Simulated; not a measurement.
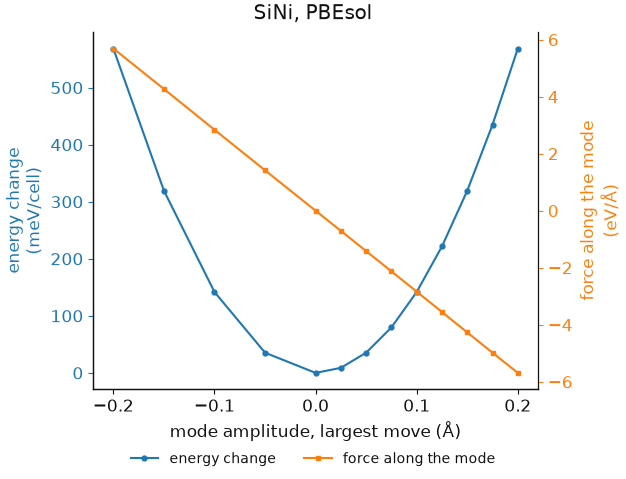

The plot gives the computed energy change and force along the mode against mode amplitude for SiNi, space group Pnma (No. 62).

The given structure:
```yaml
crystal:
  lattice:
    - [5.08783, 0.00000, 0.00000]
    - [0.00000, 3.35777, 0.00000]
    - [0.00000, 0.00000, 5.52783]
  atoms:
    - { symbol: Si, position: [0.32143, 0.75000, 0.08656] }
    - { symbol: Si, position: [0.17857, 0.25000, 0.58656] }
    - { symbol: Si, position: [0.82143, 0.75000, 0.41344] }
    - { symbol: Si, position: [0.67857, 0.25000, 0.91344] }
    - { symbol: Ni, position: [0.00930, 0.25000, 0.18739] }
    - { symbol: Ni, position: [0.49070, 0.75000, 0.68739] }
    - { symbol: Ni, position: [0.50930, 0.25000, 0.31261] }
    - { symbol: Ni, position: [0.99070, 0.75000, 0.81261] }
```

Displacement pattern for amplitude 1 (x, y, z for each atom, in the order of the cell):
```tsv
atom	x	y	z
Si1	0.00	0.85	0.00
Si2	0.00	-0.85	0.00
Si3	0.00	0.85	0.00
Si4	0.00	-0.85	0.00
Ni5	0.00	1.00	0.00
Ni6	0.00	-1.00	0.00
Ni7	0.00	1.00	0.00
Ni8	0.00	-1.00	0.00
```

Calculation: a normal mode of the cell frozen into a crystal at growing amplitude, by plane-wave density functional theory with PAW datasets, free energies less that of the undisturbed cell; scalar-relativistic. Level: PBEsol, no spin polarisation.

- wave cutoff: 420 eV
- k mesh: 8×12×8
- occupations: Gaussian
- smearing width: 0.15 eV
- k shift: (0, 0, 0) (mesh steps)
- start: relaxed

The points at mode amplitude −0.15, −0.05, 0.1 and 0.2 follow from computed ones by symmetry.

Tabulate the plotted points.

| mode amplitude, largest move (Å) | energy change (meV/cell) | force along the mode (eV/Å) |
| --- | --- | --- |
| −0.200 | 568.5 | 5.7 |
| −0.150 | 319.4 | 4.3 |
| −0.100 | 141.8 | 2.8 |
| −0.050 | 35.4 | 1.4 |
| 0.000 | 0.0 | 0.0 |
| 0.025 | 8.8 | −0.7 |
| 0.050 | 35.4 | −1.4 |
| 0.075 | 79.7 | −2.1 |
| 0.100 | 141.8 | −2.8 |
| 0.125 | 221.7 | −3.6 |
| 0.150 | 319.4 | −4.3 |
| 0.175 | 435.1 | −5.0 |
| 0.200 | 568.5 | −5.7 |

Note: no spin polarisation, a magnetic state may lie lower.

Time and hardware: 9 of the runs behind this (PBEsol single point; inputs of 8 atoms) took 22 to 44 s of wall time each (median 23 s), on 2 threads of Intel Xeon Platinum 8259CL (Skylake/Cascade Lake) or Intel Xeon Platinum 8375C (Ice Lake). Launch command: `dft run input.yaml --threads 2 --pin off --max-ram 5120MiB --backend cpu --events-out ev --progress --plain --runs-dir out`. The hosts were shared, and the program was a development build.
